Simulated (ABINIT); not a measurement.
## K2S: dielectric calculation (part 2 of 2)

K2S (3 atoms in the cell); Kohn-Sham DFT of a periodic cell, LDA, PseudoDojo NC SR LDA v0.4.1 standard, no spin polarisation (ABINIT 10.8.3); cutoff 734.71 eV, 2×2×2 k-mesh, fixed occupations. The structure derives from a Materials Project entry.

Geometry of the input (Å; fractional positions):
```
0.0000  3.7069  3.7069
3.7069  0.0000  3.7069
3.7069  3.7069  0.0000
K  0.2500  0.2500  0.2500
K  0.7500  0.7500  0.7500
S  0.0000  0.0000  0.0000
```

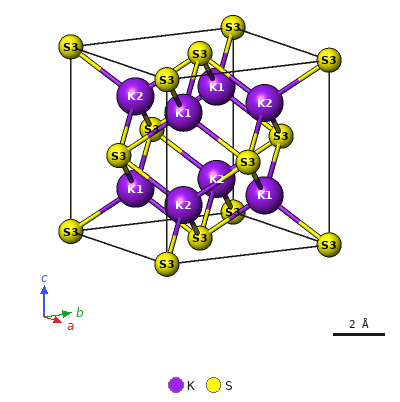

Fig. 1: The structure (ball-and-stick view of the cell 4 times as large as that of the calculation, set on its symmetry axes, seen at an oblique angle; atoms are numbered from 1 in the order of the input).

The program's output, continued
```
 Real(R)+Recip(G) space primitive vectors, cartesian coordinates (Bohr,Bohr^-1):
 R(1)=  0.0000000  7.0051003  7.0051003  G(1)= -0.0713766  0.0713766  0.0713766
 R(2)=  7.0051003  0.0000000  7.0051003  G(2)=  0.0713766 -0.0713766  0.0713766
 R(3)=  7.0051003  7.0051003  0.0000000  G(3)=  0.0713766  0.0713766 -0.0713766
 Unit cell volume ucvol=  6.8750059E+02 bohr^3
 Angles (23,13,12)=  6.00000000E+01  6.00000000E+01  6.00000000E+01 degrees
 setup1 : take into account q-point for computing boxcut.

 getcut: wavevector=  0.0000  0.0000  0.0000  ngfft=  48  48  48
         ecut(hartree)=     27.000   => boxcut(ratio)=   2.07140
--------------------------------------------------------------------------------

 ==>  initialize data related to q vector <==

 The list of irreducible perturbations for this q vector is:
    1)    idir= 1    ipert=   4
    2)    idir= 2    ipert=   4
    3)    idir= 3    ipert=   4

================================================================================

--------------------------------------------------------------------------------
 Perturbation wavevector (in red.coord.)   0.000000  0.000000  0.000000
 Perturbation : derivative vs k along direction   1
 The set of symmetries contains only one element for this perturbation.
 symkpt : not enough symmetry to change the number of k points.

--------------------------------------------------------------------------------

--------------------------------------------------------------------------------

 Initialisation of the first-order wave-functions :
  ireadwf=   0

--- !BeginCycle
iteration_state: {dtset: 2, }
solver: {iscf: -3, nstep: 80, nline: 4, wfoptalg: 0, }
tolerances: {tolwfr: 1.00E-18, }
...

     iter   2DEtotal(Ha)        deltaE(Ha) residm    vres2
-ETOT  1  -13.026030790358     -1.303E+01 4.201E-02 0.000E+00
 ETOT  2  -13.088099730789     -6.207E-02 1.238E-03 0.000E+00
 ETOT  3  -13.089038947336     -9.392E-04 1.886E-05 0.000E+00
 ETOT  4  -13.089058807441     -1.986E-05 5.249E-07 0.000E+00
 ETOT  5  -13.089059306819     -4.994E-07 1.773E-08 0.000E+00
 ETOT  6  -13.089059320408     -1.359E-08 5.310E-10 0.000E+00
 ETOT  7  -13.089059320799     -3.913E-10 2.164E-11 0.000E+00
 ETOT  8  -13.089059320811     -1.175E-11 6.854E-13 0.000E+00
 ETOT  9  -13.089059320811     -3.375E-13 2.835E-14 0.000E+00
 ETOT 10  -13.089059320812     -4.441E-14 9.397E-16 0.000E+00
 ETOT 11  -13.089059320812     -3.375E-14 3.904E-17 0.000E+00
 ETOT 12  -13.089059320812      2.842E-14 1.345E-18 0.000E+00
 ETOT 13  -13.089059320812     -3.553E-15 9.951E-19 0.000E+00

 At SCF step   13   max residual=  9.95E-19 < tolwfr=  1.00E-18 =>converged.
================================================================================

 ----iterations are completed or convergence reached----

 Mean square residual over all n,k,spin=   61.519E-20; max=  99.509E-20
 dfpt_looppert : ek2=    2.8962331207E+01
          f-sum rule ratio=    9.9998203089E-01
 Expectation of eigenvalue derivatives (hartree) for nkpt=  16  k points:
  (in case of degenerate eigenvalues, averaged derivative)
 kpt#   1, nband= 12, wtk=  0.06250, kpt= -0.2500  0.5000  0.0000 (reduced coord)
   0.00110   -0.00124    0.02223    0.01265    0.01488   -0.01732   -0.01390   -0.01695
  -0.00534    0.02472   -0.01783   -0.00798
 prteigrs : prtvol=0 or 1, do not print more k-points.

 2DEtotal=   -0.1308905932E+02 Ha. Also 2DEtotal=   -0.356171448775E+03 eV
    (  non-var. 2DEtotal :   -1.3089059319E+01 Ha)

--------------------------------------------------------------------------------
 Perturbation wavevector (in red.coord.)   0.000000  0.000000  0.000000
 Perturbation : derivative vs k along direction   2
 The set of symmetries contains only one element for this perturbation.
 symkpt : not enough symmetry to change the number of k points.

--------------------------------------------------------------------------------

--------------------------------------------------------------------------------

 Initialisation of the first-order wave-functions :
  ireadwf=   0

--- !BeginCycle
iteration_state: {dtset: 2, }
solver: {iscf: -3, nstep: 80, nline: 4, wfoptalg: 0, }
tolerances: {tolwfr: 1.00E-18, }
...

     iter   2DEtotal(Ha)        deltaE(Ha) residm    vres2
-ETOT  1  -13.026030790117     -1.303E+01 4.201E-02 0.000E+00
 ETOT  2  -13.088099730548     -6.207E-02 1.238E-03 0.000E+00
 ETOT  3  -13.089038947095     -9.392E-04 1.886E-05 0.000E+00
 ETOT  4  -13.089058807200     -1.986E-05 5.249E-07 0.000E+00
 ETOT  5  -13.089059306578     -4.994E-07 1.773E-08 0.000E+00
 ETOT  6  -13.089059320167     -1.359E-08 5.310E-10 0.000E+00
 ETOT  7  -13.089059320558     -3.913E-10 2.164E-11 0.000E+00
 ETOT  8  -13.089059320570     -1.175E-11 6.854E-13 0.000E+00
 ETOT  9  -13.089059320570     -3.553E-13 2.835E-14 0.000E+00
 ETOT 10  -13.089059320570      0.000E+00 9.397E-16 0.000E+00
 ETOT 11  -13.089059320570     -2.665E-14 3.904E-17 0.000E+00
 ETOT 12  -13.089059320570      4.441E-14 1.345E-18 0.000E+00
 ETOT 13  -13.089059320570      0.000E+00 9.951E-19 0.000E+00

 At SCF step   13   max residual=  9.95E-19 < tolwfr=  1.00E-18 =>converged.
================================================================================

 ----iterations are completed or convergence reached----

 Mean square residual over all n,k,spin=   61.351E-20; max=  99.509E-20
 dfpt_looppert : ek2=    2.8962331207E+01
          f-sum rule ratio=    9.9998203087E-01
 Expectation of eigenvalue derivatives (hartree) for nkpt=  16  k points:
  (in case of degenerate eigenvalues, averaged derivative)
 kpt#   1, nband= 12, wtk=  0.06250, kpt= -0.2500  0.5000  0.0000 (reduced coord)
  -0.00358    0.00350    0.00816   -0.00406   -0.00997    0.01235    0.01043   -0.01053
  -0.00706   -0.03398    0.03610   -0.00290
 prteigrs : prtvol=0 or 1, do not print more k-points.

 2DEtotal=   -0.1308905932E+02 Ha. Also 2DEtotal=   -0.356171448769E+03 eV
    (  non-var. 2DEtotal :   -1.3089059319E+01 Ha)

--------------------------------------------------------------------------------
 Perturbation wavevector (in red.coord.)   0.000000  0.000000  0.000000
 Perturbation : derivative vs k along direction   3
 The set of symmetries contains only one element for this perturbation.
 symkpt : not enough symmetry to change the number of k points.

--------------------------------------------------------------------------------

--------------------------------------------------------------------------------

 Initialisation of the first-order wave-functions :
  ireadwf=   0

--- !BeginCycle
iteration_state: {dtset: 2, }
solver: {iscf: -3, nstep: 80, nline: 4, wfoptalg: 0, }
tolerances: {tolwfr: 1.00E-18, }
...

     iter   2DEtotal(Ha)        deltaE(Ha) residm    vres2
-ETOT  1  -13.026030789876     -1.303E+01 4.201E-02 0.000E+00
 ETOT  2  -13.088099730306     -6.207E-02 1.238E-03 0.000E+00
 ETOT  3  -13.089038946853     -9.392E-04 1.886E-05 0.000E+00
 ETOT  4  -13.089058806958     -1.986E-05 5.249E-07 0.000E+00
 ETOT  5  -13.089059306337     -4.994E-07 1.773E-08 0.000E+00
 ETOT  6  -13.089059319926     -1.359E-08 5.310E-10 0.000E+00
 ETOT  7  -13.089059320317     -3.913E-10 2.164E-11 0.000E+00
 ETOT  8  -13.089059320329     -1.171E-11 6.854E-13 0.000E+00
 ETOT  9  -13.089059320329     -3.411E-13 2.835E-14 0.000E+00
 ETOT 10  -13.089059320329     -3.197E-14 9.397E-16 0.000E+00
 ETOT 11  -13.089059320329     -3.020E-14 3.904E-17 0.000E+00
 ETOT 12  -13.089059320329      1.243E-14 1.345E-18 0.000E+00
 ETOT 13  -13.089059320329      0.000E+00 9.951E-19 0.000E+00

 At SCF step   13   max residual=  9.95E-19 < tolwfr=  1.00E-18 =>converged.
================================================================================

 ----iterations are completed or convergence reached----

 Mean square residual over all n,k,spin=   61.082E-20; max=  99.509E-20
 dfpt_looppert : ek2=    2.8962331207E+01
          f-sum rule ratio=    9.9998203086E-01
 Expectation of eigenvalue derivatives (hartree) for nkpt=  16  k points:
  (in case of degenerate eigenvalues, averaged derivative)
 kpt#   1, nband= 12, wtk=  0.06250, kpt= -0.2500  0.5000  0.0000 (reduced coord)
   0.00124   -0.00113   -0.01520   -0.00429   -0.00245    0.00249    0.00173    0.01374
   0.00620    0.00463   -0.00913    0.00544
 prteigrs : prtvol=0 or 1, do not print more k-points.

 2DEtotal=   -0.1308905932E+02 Ha. Also 2DEtotal=   -0.356171448762E+03 eV
    (  non-var. 2DEtotal :   -1.3089059318E+01 Ha)
================================================================================

 ---- first-order wavefunction calculations are completed ----

 Total localisation tensor (bohr^2) in cartesian coordinates
  WARNING : still subject to testing - especially symmetries.
      direction              matrix element
   alpha     beta       real part   imaginary part
     1        1       1.3469967165   -0.0000000000
     1        2       0.6734983582   -0.0000000000
     1        3       0.6734983582    0.0000000000
     2        1       0.6734983582   -0.0000000000
     2        2       1.3469967165   -0.0000000000
     2        3       0.6734983583   -0.0000000000
     3        1       0.6734983582    0.0000000000
     3        2       0.6734983583   -0.0000000000
     3        3       1.3469967165   -0.0000000000

 respfn : d/dk was computed, but no 2DTE, so no DDB output.

================================================================================
== DATASET  3 ==================================================================

--- !DatasetInfo
iteration_state: {dtset: 3, }
dimensions: {natom: 3, nkpt: 16, mband: 12, nsppol: 1, nspinor: 1, nspden: 1, mpw: 4624, }
cutoff_energies: {ecut:  27.0, pawecutdg:  -1.0, }
electrons: {nelect:   2.40000000E+01, charge:   0.00000000E+00, occopt:   1.00000000E+00, tsmear:   1.00000000E-02, }
meta: {optdriver: 1, rfelfd: 3, }
...

 mkfilename : getwfk/=0, take file _WFK from output of DATASET   1.

 mkfilename : getddk/=0, take file _1WF from output of DATASET   2.

 Exchange-correlation functional for the present dataset will be:
  LDA: Perdew-Wang 92 LSD fit to Ceperley-Alder data - ixc=7
  J.P.Perdew and Y.Wang, PRB 45, 13244 (1992)

 Real(R)+Recip(G) space primitive vectors, cartesian coordinates (Bohr,Bohr^-1):
 R(1)=  0.0000000  7.0051003  7.0051003  G(1)= -0.0713766  0.0713766  0.0713766
 R(2)=  7.0051003  0.0000000  7.0051003  G(2)=  0.0713766 -0.0713766  0.0713766
 R(3)=  7.0051003  7.0051003  0.0000000  G(3)=  0.0713766  0.0713766 -0.0713766
 Unit cell volume ucvol=  6.8750059E+02 bohr^3
 Angles (23,13,12)=  6.00000000E+01  6.00000000E+01  6.00000000E+01 degrees
 setup1 : take into account q-point for computing boxcut.

 getcut: wavevector=  0.0000  0.0000  0.0000  ngfft=  48  48  48
         ecut(hartree)=     27.000   => boxcut(ratio)=   2.07140
--------------------------------------------------------------------------------

 ==>  initialize data related to q vector <==

 The list of irreducible perturbations for this q vector is:
    1)    idir= 1    ipert=   5

================================================================================

 The perturbation idir=   2  ipert=   5 is
 symmetric of a previously calculated perturbation.
 So, its SCF calculation is not needed.

 The perturbation idir=   3  ipert=   5 is
 symmetric of a previously calculated perturbation.
 So, its SCF calculation is not needed.

--------------------------------------------------------------------------------
 Perturbation wavevector (in red.coord.)   0.000000  0.000000  0.000000
 Perturbation : homogeneous electric field along direction   1
 The set of symmetries contains only one element for this perturbation.
 symkpt : not enough symmetry to change the number of k points.

--------------------------------------------------------------------------------

--------------------------------------------------------------------------------

 Initialisation of the first-order wave-functions :
  ireadwf=   0

--- !BeginCycle
iteration_state: {dtset: 3, }
solver: {iscf: 7, nstep: 80, nline: 4, wfoptalg: 0, }
tolerances: {tolvrs: 1.00E-08, }
...

     iter   2DEtotal(Ha)        deltaE(Ha) residm    vres2
-ETOT  1  -56.285486917149     -5.629E+01 8.012E-01 5.736E+04
 ETOT  2  -70.643113417093     -1.436E+01 6.378E-02 2.735E+03
 ETOT  3  -72.277133567396     -1.634E+00 7.445E-03 3.199E+02
 ETOT  4  -72.380037310787     -1.029E-01 5.374E-04 1.393E+01
 ETOT  5  -72.382889664519     -2.852E-03 2.175E-05 1.859E+00
 ETOT  6  -72.383350197206     -4.605E-04 2.041E-06 3.637E-02
 ETOT  7  -72.383355902422     -5.705E-06 6.873E-08 3.137E-04
 ETOT  8  -72.383356111287     -2.089E-07 2.532E-09 1.675E-05
 ETOT  9  -72.383356122237     -1.095E-08 1.195E-10 8.511E-07
 ETOT 10  -72.383356122682     -4.451E-10 7.171E-12 8.645E-09

 At SCF step   10       vres2   =  8.65E-09 < tolvrs=  1.00E-08 =>converged.
-open ddk wf file :runo_DS2_1WF10
-open ddk wf file :runo_DS2_1WF11
-open ddk wf file :runo_DS2_1WF12
================================================================================

 ----iterations are completed or convergence reached----

 Mean square residual over all n,k,spin=   67.514E-14; max=  71.711E-13

 2DEtotal=   -0.7238335612E+02 Ha. Also 2DEtotal=   -0.196965146123E+04 eV
    (  non-var. 2DEtotal :   -7.2383355369E+01 Ha)
================================================================================

 ---- first-order wavefunction calculations are completed ----

 ==> Compute Derivative Database <==
 The violation of the charge neutrality conditions
 by the effective charges is as follows :
    atom        electric field
 displacement     direction
       1               1        0.000433        0.000000
       1               2       -0.000000        0.000000
       1               3       -0.000000        0.000000
       2               1        0.000000        0.000000
       2               2        0.000433        0.000000
       2               3        0.000000        0.000000
       3               1       -0.000000        0.000000
       3               2        0.000000        0.000000
       3               3        0.000433        0.000000

 Effective charge tensors after
 imposition of the charge neutrality (if requested by user),
 and eventual restriction to some part :
   atom    displacement
         1         1    9.646635E-01   -8.649065E-16   -3.543711E-16
         1         2   -5.688471E-16    9.646635E-01    3.611198E-16
         1         3    5.688471E-16    8.649065E-16    9.646635E-01
         2         1    9.646635E-01   -8.649065E-16   -3.425913E-16
         2         2   -5.688471E-16    9.646635E-01    3.728996E-16
         2         3    5.688471E-16    8.649065E-16    9.646635E-01
         3         1   -1.929327E+00    1.729813E-15    6.969627E-16
         3         2    1.137694E-15   -1.929327E+00   -7.340197E-16
         3         3   -1.137694E-15   -1.729813E-15   -1.929327E+00
 Now, the imaginary part of the dynamical matrix is zeroed

  Dielectric tensor, in cartesian coordinates,
     j1       j2             matrix element
  dir pert dir pert     real part    imaginary part

   1    5   1    5         3.1927202055        -0.0000000000

   2    5   2    5         3.1927202055        -0.0000000000

   3    5   3    5         3.1927202055        -0.0000000000

  Effective charges, in cartesian coordinates,
  (from electric field response)
   if specified in the inputs, charge neutrality has been imposed
     j1       j2             matrix element
  dir pert dir pert     real part    imaginary part

   1    1   1    5         0.9646635020         0.0000000000
   1    2   1    5         0.9646635020         0.0000000000
   1    3   1    5        -1.9293270040         0.0000000000

   2    1   2    5         0.9646635020         0.0000000000
   2    2   2    5         0.9646635020         0.0000000000
   2    3   2    5        -1.9293270040         0.0000000000

   3    1   3    5         0.9646635020         0.0000000000
   3    2   3    5         0.9646635020         0.0000000000
   3    3   3    5        -1.9293270040         0.0000000000

== END DATASET(S) ==============================================================
================================================================================

 -outvars: echo values of variables after computation  --------
            acell      1.8897261259E+00  1.8897261259E+00  1.8897261259E+00 Bohr
           etotal1    -7.1020780382E+01
           etotal2    -1.3089059320E+01
           etotal3    -7.2383356123E+01
            fcart1     2.7527466583E-31 -2.5024969621E-32 -7.5074908864E-32
                      -1.0009987849E-31 -2.5024969621E-32  7.5074908864E-32
                      -1.7517478735E-31  5.0049939243E-32  3.6492147508E-48
            fcart3     0.0000000000E+00  0.0000000000E+00  0.0000000000E+00
                       0.0000000000E+00  0.0000000000E+00  0.0000000000E+00
                       0.0000000000E+00  0.0000000000E+00  0.0000000000E+00
            rprim      0.0000000000E+00  3.7069394613E+00  3.7069394613E+00
                       3.7069394613E+00  0.0000000000E+00  3.7069394613E+00
                       3.7069394613E+00  3.7069394613E+00  0.0000000000E+00
           strten1     8.0655059676E-05  8.0655059676E-05  8.0655059676E-05
                       0.0000000000E+00  0.0000000000E+00  0.0000000000E+00
           strten3     0.0000000000E+00  0.0000000000E+00  0.0000000000E+00
                       0.0000000000E+00  0.0000000000E+00  0.0000000000E+00
           xangst      1.8534697306E+00  1.8534697306E+00  1.8534697306E+00
                       5.5604091919E+00  5.5604091920E+00  5.5604091919E+00
                       0.0000000000E+00  0.0000000000E+00  0.0000000000E+00
             xred      2.5000000000E-01  2.5000000000E-01  2.5000000000E-01
                       7.5000000000E-01  7.5000000000E-01  7.5000000000E-01
                       0.0000000000E+00  0.0000000000E+00  0.0000000000E+00
 Calculation completed.
```

File anaddb.abo
```
.Version 10.8.3 of ANADDB
================================================================================

 -outvars_anaddb: echo values of input variables ----------------------

 Flags :
     dieflag         2
 Miscellaneous information :
         asr         2

================================================================================

 read the DDB information and perform some checks

  ==== Info on the Cryst% object ====
 Real(R)+Recip(G) space primitive vectors, cartesian coordinates (Bohr,Bohr^-1):
 R(1)=  0.0000000  7.0051003  7.0051003  G(1)= -0.0713766  0.0713766  0.0713766
 R(2)=  7.0051003  0.0000000  7.0051003  G(2)=  0.0713766 -0.0713766  0.0713766
 R(3)=  7.0051003  7.0051003  0.0000000  G(3)=  0.0713766  0.0713766 -0.0713766
 Unit cell volume ucvol=  6.8750059E+02 bohr^3
 Angles (23,13,12)=  6.00000000E+01  6.00000000E+01  6.00000000E+01 degrees
 Time-reversal symmetry is present
 Reduced atomic positions [iatom, xred, symbol]:
    1)    0.2500000  0.2500000  0.2500000   K
    2)    0.7500000  0.7500000  0.7500000   K
    3)    0.0000000  0.0000000  0.0000000   S

 DDB file with 3 blocks has been read.

================================================================================

 Dielectric Tensor and Effective Charges

 anaddb : Zero the imaginary part of the Dynamical Matrix at Gamma,
   and impose the ASR on the effective charges

 The violation of the charge neutrality conditions
 by the effective charges is as follows :
    atom        electric field
 displacement     direction
       1               1        0.000433        0.000000
       1               2       -0.000000        0.000000
       1               3       -0.000000        0.000000
       2               1       -0.000000        0.000000
       2               2        0.000433        0.000000
       2               3        0.000000        0.000000
       3               1        0.000000        0.000000
       3               2        0.000000        0.000000
       3               3        0.000433        0.000000

 Effective charge tensors after
 imposition of the charge neutrality (if requested by user),
 and eventual restriction to some part :
   atom    displacement
         1         1    9.646635E-01   -4.180812E-16   -4.183731E-16
         1         2   -1.220218E-16    9.646635E-01    4.177894E-16
         1         3    1.220218E-16    4.180812E-16    9.646635E-01
         2         1    9.646635E-01   -4.180812E-16   -4.183731E-16
         2         2   -1.220218E-16    9.646635E-01    4.177894E-16
         2         3    1.220218E-16    4.180812E-16    9.646635E-01
         3         1   -1.929327E+00    8.361625E-16    8.367462E-16
         3         2    2.440436E-16   -1.929327E+00   -8.355788E-16
         3         3   -2.440436E-16   -8.361625E-16   -1.929327E+00
 Now, the imaginary part of the dynamical matrix is zeroed

================================================================================

 anaddb : the run completed successfully.
```
